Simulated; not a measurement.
Take the following structure.

```yaml
crystal:
  lattice:
    - [5.40675, 0.04055, 0.04055]
    - [0.04055, 5.40675, 0.04055]
    - [0.04055, 0.04055, 5.40675]
  atoms:
    - { symbol: Tm, position: [0.50000, 0.00000, 0.00000] }
    - { symbol: Tm, position: [0.00000, 0.50000, 0.00000] }
    - { symbol: Tm, position: [0.00000, 0.00000, 0.50000] }
    - { symbol: Tm, position: [0.50000, 0.50000, 0.50000] }
    - { symbol: S, position: [0.00000, 0.00000, 0.00000] }
    - { symbol: S, position: [0.50000, 0.50000, 0.00000] }
    - { symbol: S, position: [0.50000, 0.00000, 0.50000] }
    - { symbol: S, position: [0.00000, 0.50000, 0.50000] }
```

**Say what kind of structure these coordinates give.**

It has the composition TmS. Strictly the space group is R-3m (No. 166, within 0.01 Å). It is a distorted form of a face-centred cubic structure, space group Fm-3m (No. 225) within 0.25 Å: rock salt (NaCl type). Content of the cell: 4 Tm, 4 S (Z = 4). The polyhedra are TmS6 octahedra; they share corners and edges. The Tm atoms are each bonded to six S in an octahedral arrangement at 2.70 Å. S is coordinated by six Tm in an octahedral arrangement at 2.70 Å. The bonds build a three-dimensional framework.

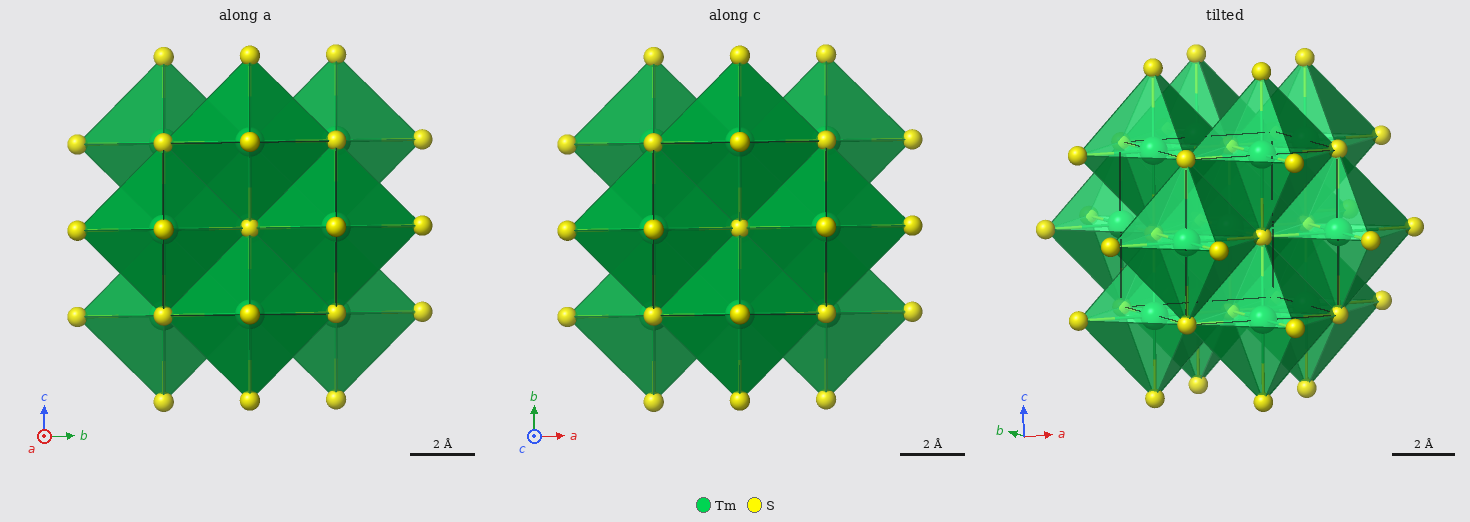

An orthographic polyhedral view of the structure, along the a axis, along the c axis and slightly off an axis. The edges of the drawn cell (a repeat of the simulation cell) are marked. Some atoms of the next cells are drawn as well.

It derives from a structure listed in the Materials Project. The cell was then strained or its atoms displaced on purpose. The program was used for an electronic-structure calculation on it.

The run behind this (2 atoms in its input) took 49 s of wall time on one thread (processor not recorded). The command was `dft run input.yaml --threads 1 --pin off --max-ram 3072MiB --backend cpu --events-out ev --progress --plain --runs-dir out`. The program was a development build.
